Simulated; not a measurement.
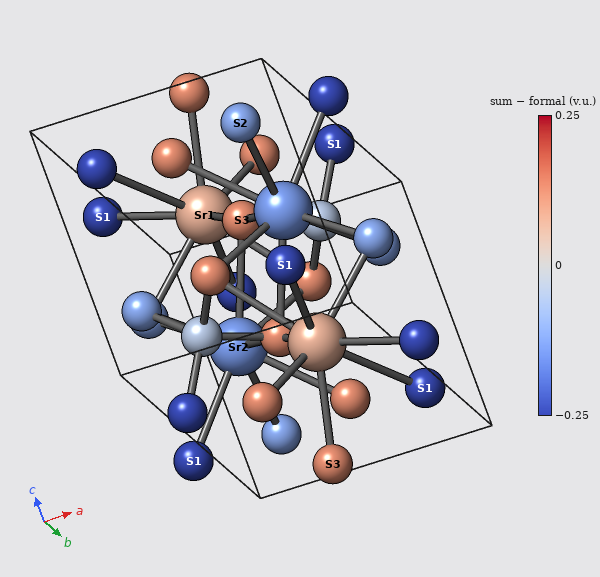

Atoms of Sr2SiS4 (P2_1/m, No. 11) coloured by their computed bond-valence sum less the size of their formal valence (view from a free direction).

Bond valence s = exp((R0 − d)/b), R0 fitted to published crystal structures with b = 0.37 Å; R0 in Å: Sr2+–S 2.605; Si4+–S 2.116.

The cell is taken from the end point of a relaxation with the program, DFT, r2SCAN, plane waves, PAW.

```
CELL_PARAMETERS angstrom
6.60220 0.00000 0.00000
0.00000 6.65935 0.00000
-2.58447 0.00000 7.84441
ATOMIC_POSITIONS crystal
Sr 0.28383 0.75000 0.95176
Sr 0.71617 0.25000 0.04824
Sr 0.22508 0.75000 0.42941
Sr 0.77492 0.25000 0.57059
Si 0.72115 0.75000 0.79675
Si 0.27885 0.25000 0.20325
S 0.88653 0.75000 0.06189
S 0.11347 0.25000 0.93811
S 0.91724 0.75000 0.63554
S 0.08276 0.25000 0.36446
S 0.51011 0.50164 0.73711
S 0.48989 0.00164 0.26289
S 0.48989 0.49836 0.26289
S 0.51011 0.99836 0.73711
```

Site labels: Sr1 at 0.284, 0.750, 0.952; Sr2 at 0.225, 0.750, 0.429; Si1 at 0.721, 0.750, 0.797; S1 at 0.887, 0.750, 0.062; S2 at 0.917, 0.750, 0.636; S3 at 0.510, 0.502, 0.737.

**Which site departs most from its formal valence?**

S1, whose sum is 1.75 against 2: it is underbonded, its bonds being long for the ion.

**Give the sums of all sites.**

```
site              x, y, z  formal valence  bond-valence sum  difference
 Sr1  0.284, 0.750, 0.952              +2              2.08        0.08
 Sr2  0.225, 0.750, 0.429              +2              1.86       -0.14
 Si1  0.721, 0.750, 0.797              +4              3.96       -0.04
  S1  0.887, 0.750, 0.062              −2              1.75       -0.25
  S2  0.917, 0.750, 0.636              −2              1.88       -0.12
  S3  0.510, 0.502, 0.737              −2              2.13        0.13
```

**Is the structure strained by this measure?**

The global instability index (root mean square of the differences over all atoms) is 0.14 v.u.: moderate strain, common in real structures.

The r2SCAN relaxation behind this (14 atoms in its input) took 26 s (wall time) on one NVIDIA H100 GPU, with 2 threads of AMD EPYC 7R13 (Zen 3). The host was shared with other jobs. The program was a development build.
